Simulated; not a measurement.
# What a change does: geometry relaxation on Pd

System: Pd (P6₃/mmc, 2 atoms in the cell).
Method of run 1: Kohn-Sham DFT of a periodic cell, PBEsol with D3(BJ), built-in PAW, no spin polarisation.

The structure derives from a Materials Project entry. Text and figures count atoms from 1; the logs count them from 0 in places.

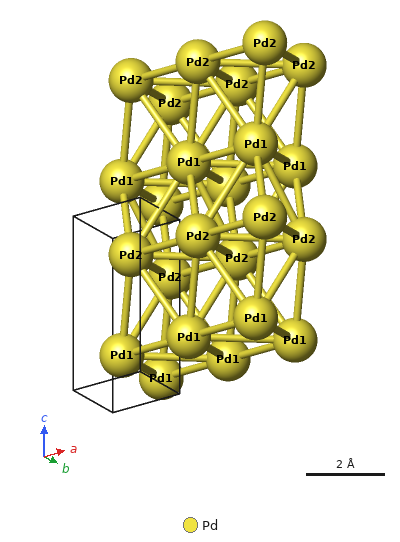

Figure 1. The structure as given in the input (ball-and-stick view of the cell of the calculation, repeated 3 × 2 × 2, seen at an oblique angle; atoms are numbered from 1 in the order of the input). Near neighbours in the crystal (not all of them lie inside the picture): Pd has 12 Pd at 2.78 to 2.82 Å.

**Input, run 1**
```yaml
crystal:
  lattice:
    - [2.7836650458, 0.0, 0.0]
    - [-1.3918325229, 2.4107246453, 0.0]
    - [0.0, 0.0, 4.628893]
  atoms:
    - { symbol: Pd, position: [0.3333333333, 0.6666666667, 0.25] }
    - { symbol: Pd, position: [0.6666666667, 0.3333333333, 0.75] }
hamiltonian:
  xc: pbesol
  pseudopotentials: { kind: paw }
  dispersion: d3bj
kpoints:
  mp_grid: { grid: [11, 11, 6] }
scf:
  occupations: { method: fermi_dirac, width: 0.05 }
output:
  forces: true
  stress: true
  eigenvalues: true
relax:
  f_tol: 0.01
  max_steps: 40
  cell: { stress_tol: 0.05 }
```

Launched with:
```bash
dft run input.yaml --threads 2 --pin off --max-ram 5632MiB --backend cpu --events-out ev --progress --plain --runs-dir out
```

Hardware: 2 threads of Intel Xeon (Granite Rapids), 128 GiB of memory available, shared host.

**Output, shortened to warnings, some set-up lines, iterations and results (run 1)**
```
Basis set: ecut = 420 eV, 591 PW (Γ), exchange–correlation on 40×40×64 points (8 copies of the dense FFT grid, shifted against one another)
Symmetry: 24 space group operations
k-points: 64 of 726
Initial density: superposition of atomic densities (neutral atoms: chi_scale 0, normalization atom), corrected by the library's trained network
[...]
SCF iter   1: F=—  HF=-13814.355165 eV  |F-HF|=—  |Δ(HF+E_count)|=         —  Δρ=1.19e-2  dr2=3.60e-2  ethr=1.77e-3  ⟨swp⟩=5.5  Hψ=6355  notcnv=0
SCF iter   2: F=—  HF=-13814.347515 eV  |F-HF|=—  |Δ(HF+E_count)|=   7.65e-3  Δρ=4.60e-3  dr2=5.70e-3  ethr=1.00e-4  ⟨swp⟩=2.3  Hψ=2302  notcnv=0
SCF iter   3: F=—  HF=-13814.346115 eV  |F-HF|=—  |Δ(HF+E_count)|=   1.40e-3  Δρ=8.99e-4  dr2=1.91e-4  ethr=1.58e-5  ⟨swp⟩=2.2  Hψ=1878  notcnv=0
SCF iter   4: F=—  HF=-13814.346092 eV  |F-HF|=—  |Δ(HF+E_count)|=   2.22e-5  Δρ=1.89e-4  dr2=6.76e-6  ethr=5.30e-7  ⟨swp⟩=2.3  Hψ=1904  notcnv=0
SCF iter   5: F=—  HF=-13814.346101 eV  |F-HF|=—  |Δ(HF+E_count)|=   8.09e-6  Δρ=5.06e-5  dr2=4.89e-7  ethr=1.88e-8  ⟨swp⟩=2.0  Hψ=2374  notcnv=0
[... 63 lines ...]
SCF iter   4: F=-13814.505358 eV  HF=-13814.505358 eV  |F-HF|=0.00e0  |Δ(HF+E_count)|=  3.64e-12  Δρ=1.75e-8  dr2=1.83e-14  ethr=1.00e-12  ⟨swp⟩=1.0  Hψ=1408  notcnv=0
SCF iter   5: F=-13814.505358 eV  HF=-13814.505358 eV  |F-HF|=1.82e-12  |Δ(HF+E_count)|=  3.64e-12  Δρ=3.83e-9  dr2=1.26e-15  ethr=1.00e-12  ⟨swp⟩=1.0  Hψ=1408  notcnv=0
SCF iter   6: F=-13814.505358 eV  HF=-13814.505358 eV  |F-HF|=0.00e0  |Δ(HF+E_count)|=  3.64e-12  Δρ=2.78e-9  dr2=4.35e-16  ethr=1.00e-12  ⟨swp⟩=1.7  Hψ=3309  notcnv=0
SCF 9 converged in 6 iterations: F = -13814.505358 eV  dr2 = 4.35e-16
relax step   9: F+E_penalty+E_count = -13814.50535763 eV  Δ(F+E_penalty+E_count) = -7.218e-7 eV  max|allowed force component| = 7.170e-17 eV/Å  Δτ_max = 0.0000 Å  P = -0.001 …
basis re-selected at this cell: Δ(F+E_penalty+E_count) = -7.218e-7 eV, ΔP = +0.000 GPa vs the last step (what re-selecting the basis moved, of the pressure what is left beyond the Pulay correction that the steps carried, after the strain that the cell walked since its last selection, with what the …
SCF converged after 6 iterations
Free energy (F): -13814.505358 eV
Harris-Foulkes:  -13814.505358 eV  (|F-HF|=0.00e0)
Internal energy: -13814.462724 eV  (E = F + TS)
E sigma→0 (E₀):  -13814.484041 eV
Entropy (-TS):   -0.042634 eV (-21.317 meV/atom)
Fermi energy:    20.831143 eV
--- Per-component energies (eV) ---
  E_band       = -241.915833
  E_kinetic    = 1029.001720
  E_local      = -3379.009835  (includes V_loc(G=0)·N_el)
  E_nonlocal   = 438.424597
  E_hartree    = 1376.258629
  E_xc         = -336.376114
  E_vxc        = -423.702176  (∫ρ·V_xc dr)
  E_paw        = -7369.645441  (= ΣΔE_a)
  E_vpaw       = -659.147847  (= ΣTr[D̂ρ^β])
  E_aug_tail   = 0.000447  (compensation charges beyond the density's cutoff)
  E_ewald      = -5572.423076
  E_disp       = -1.298700  (pairwise vdW)
  E_core_change = 0.605048  (= ΣΔE_core)
  E_smearing   = -0.042634  (= −TS)
  E_closure    = -0.000000  (closes the sum)
  Σ components = -13814.505358   (vs F -13814.505358, Δ=0.00e0)
--- Forces (eV/Å), atoms counted from 1 ---
  atom   1  Pd     0.00000000     0.00000000     0.00000000
  atom   2  Pd     0.00000000    -0.00000000     0.00000000
  max |Σ_I F_I| component: 4.63e-18 eV/Å
--- Stress (GPa, compression-positive) ---
       -0.000995       0.000000       0.000000
        0.000000      -0.000995       0.000000
        0.000000       0.000000      -0.001083
  P = ⅓ Tr σ = -0.0010 GPa (-0.010 kbar)
--- Relaxed structure (7 steps of the walk, 7 accepted, 2 SCFs on fresh bases) ---
  F+E_penalty+E_count = -13814.50535763 eV   max|allowed force component| = 7.170e-17 eV/Å   (the final SCF, on the basis selected at the relaxed cell)
  cell:  # Å, volume = 28.2745 Å³
    - [2.696346452242043, -5.329587230754309e-36, 0.0]
    - [-1.3481732261210215, 2.335104525045654, 0.0]
    - [0.0, 0.0, 4.490684161052589]
  atoms:
    - { symbol: Pd, position: [0.3333333333333333, 0.6666666666666666, 0.24999999999999997] }
    - { symbol: Pd, position: [0.6666666666666666, 0.3333333333333333, 0.7499999999999999] }
```

The input of run 2 differs as follows (lines with − go, lines with + come):
```diff
-  dispersion: d3bj
```

Predict how the results change.

The total energies belong to different models, so their difference says nothing on which is more stable or more accurate. The volume per atom goes from 14.14 to 14.62 Å³. The SCF takes 44 iterations over all geometry steps against 55.

**Output, shortened to warnings, some set-up lines, iterations and results (run 2)**
```
Basis set: ecut = 420 eV, 591 PW (Γ), exchange–correlation on 40×40×64 points (8 copies of the dense FFT grid, shifted against one another)
Symmetry: 24 space group operations
k-points: 64 of 726
Initial density: superposition of atomic densities (neutral atoms: chi_scale 0, normalization atom), corrected by the library's trained network
[...]
SCF iter   1: F=—  HF=-13813.174636 eV  |F-HF|=—  |Δ(HF+E_count)|=         —  Δρ=1.19e-2  dr2=3.60e-2  ethr=1.77e-3  ⟨swp⟩=5.5  Hψ=6355  notcnv=0
SCF iter   2: F=—  HF=-13813.166985 eV  |F-HF|=—  |Δ(HF+E_count)|=   7.65e-3  Δρ=4.60e-3  dr2=5.70e-3  ethr=1.00e-4  ⟨swp⟩=2.3  Hψ=2302  notcnv=0
SCF iter   3: F=—  HF=-13813.165585 eV  |F-HF|=—  |Δ(HF+E_count)|=   1.40e-3  Δρ=8.99e-4  dr2=1.91e-4  ethr=1.58e-5  ⟨swp⟩=2.2  Hψ=1878  notcnv=0
SCF iter   4: F=—  HF=-13813.165563 eV  |F-HF|=—  |Δ(HF+E_count)|=   2.22e-5  Δρ=1.89e-4  dr2=6.76e-6  ethr=5.30e-7  ⟨swp⟩=2.3  Hψ=1904  notcnv=0
SCF iter   5: F=—  HF=-13813.165571 eV  |F-HF|=—  |Δ(HF+E_count)|=   8.09e-6  Δρ=5.06e-5  dr2=4.89e-7  ethr=1.88e-8  ⟨swp⟩=2.0  Hψ=2374  notcnv=0
[... 48 lines ...]
SCF iter   4: F=—  HF=-13813.228358 eV  |F-HF|=—  |Δ(HF+E_count)|=   1.97e-9  Δρ=5.87e-7  dr2=3.29e-11  ethr=2.42e-11  ⟨swp⟩=2.3  Hψ=1869  notcnv=0
SCF iter   5: F=-13813.228358 eV  HF=-13813.228358 eV  |F-HF|=0.00e0  |Δ(HF+E_count)|=  3.46e-11  Δρ=1.13e-7  dr2=1.12e-12  ethr=1.00e-12  ⟨swp⟩=1.0  Hψ=1408  notcnv=0
SCF iter   6: F=-13813.228358 eV  HF=-13813.228358 eV  |F-HF|=1.82e-12  |Δ(HF+E_count)|=  1.82e-12  Δρ=2.46e-8  dr2=1.12e-13  ethr=1.00e-12  ⟨swp⟩=3.0  Hψ=5390  notcnv=0
SCF 7 converged in 6 iterations: F = -13813.228358 eV  dr2 = 1.12e-13
relax step   7: F+E_penalty+E_count = -13813.22835802 eV  Δ(F+E_penalty+E_count) = +6.523e-4 eV  max|allowed force component| = 7.401e-17 eV/Å  Δτ_max = 0.0000 Å  P = +0.033 …
basis re-selected at this cell: Δ(F+E_penalty+E_count) = +6.523e-4 eV, ΔP = +0.033 GPa vs the last step (what re-selecting the basis moved, of the pressure what is left beyond the Pulay correction that the steps carried, after the strain that the cell walked since its last selection, with what the …
SCF converged after 6 iterations
Free energy (F): -13813.228358 eV
Harris-Foulkes:  -13813.228358 eV  (|F-HF|=1.82e-12)
Internal energy: -13813.183989 eV  (E = F + TS)
E sigma→0 (E₀):  -13813.206174 eV
Entropy (-TS):   -0.044369 eV (-22.185 meV/atom)
Fermi energy:    19.908729 eV
--- Per-component energies (eV) ---
  E_band       = -270.544269
  E_kinetic    = 1027.125045
  E_local      = -3473.110007  (includes V_loc(G=0)·N_el)
  E_nonlocal   = 438.530344
  E_hartree    = 1409.233237
  E_xc         = -335.517253
  E_vxc        = -422.553351  (∫ρ·V_xc dr)
  E_paw        = -7369.561205  (= ΣΔE_a)
  E_vpaw       = -659.003187  (= ΣTr[D̂ρ^β])
  E_aug_tail   = 0.000409  (compensation charges beyond the density's cutoff)
  E_ewald      = -5510.489608
  E_core_change = 0.605048  (= ΣΔE_core)
  E_smearing   = -0.044369  (= −TS)
  E_closure    = -0.000000  (closes the sum)
  Σ components = -13813.228358   (vs F -13813.228358, Δ=0.00e0)
--- Forces (eV/Å), atoms counted from 1 ---
  atom   1  Pd     0.00000000     0.00000000     0.00000000
  atom   2  Pd     0.00000000    -0.00000000    -0.00000000
  max |Σ_I F_I| component: 1.39e-17 eV/Å
--- Stress (GPa, compression-positive) ---
        0.033170       0.000000      -0.000000
        0.000000       0.033170      -0.000000
       -0.000000      -0.000000       0.033360
  P = ⅓ Tr σ = 0.0332 GPa (0.332 kbar)
--- Relaxed structure (6 steps of the walk, 5 accepted, 1 SCFs on fresh bases) ---
  F+E_penalty+E_count = -13813.22835802 eV   max|allowed force component| = 7.401e-17 eV/Å   (the final SCF, on the basis selected at the relaxed cell)
  cell:  # Å, volume = 29.2380 Å³
    - [2.7255215591616335, -2.6647936153771544e-36, 0.0]
    - [-1.3627607795808168, 2.360370908796147, 0.0]
    - [0.0, 0.0, 4.544830111919098]
  atoms:
    - { symbol: Pd, position: [0.33333333333333326, 0.6666666666666665, 0.25] }
    - { symbol: Pd, position: [0.6666666666666666, 0.33333333333333326, 0.7499999999999999] }
```

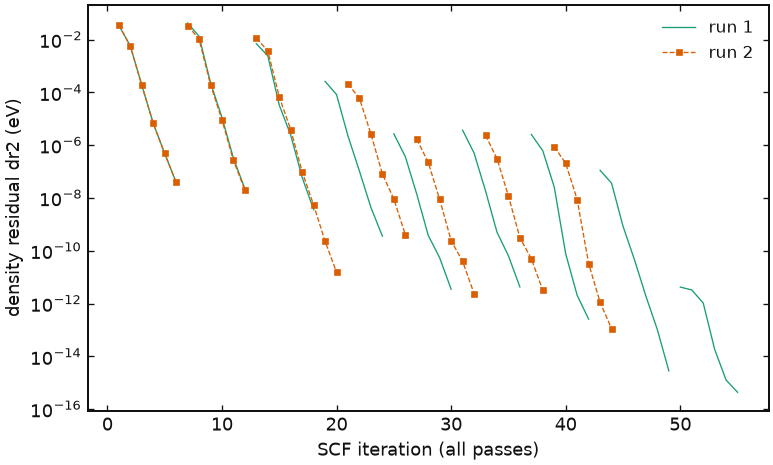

Figure 2. Convergence of the two runs: density residual dr2 against the SCF iteration. A break in a curve parts two SCF passes. Run 1 takes 55 iterations in all, and run 2 takes 44.

**The two runs side by side**

| quantity | run 1 | run 2 |
| --- | --- | --- |
| outcome | converged | converged |
| free energy per atom (eV) | −6907.2527 | −6906.6142 |
| energy per atom, smearing taken to zero (eV) | −6907.2420 | −6906.6031 |
| gap on the mesh (eV) | 0.00 | 0.00 |
| pressure (GPa) | 0.00 | 0.03 |
| volume per atom (Å³) | 14.14 | 14.62 |
| largest force (eV/Å) | 0.000 | 0.000 |
| SCF iterations | 55 | 44 |
| irreducible k-points | 64 | 64 |
| wall time (shared host) | 6.5 s | 5.3 s |
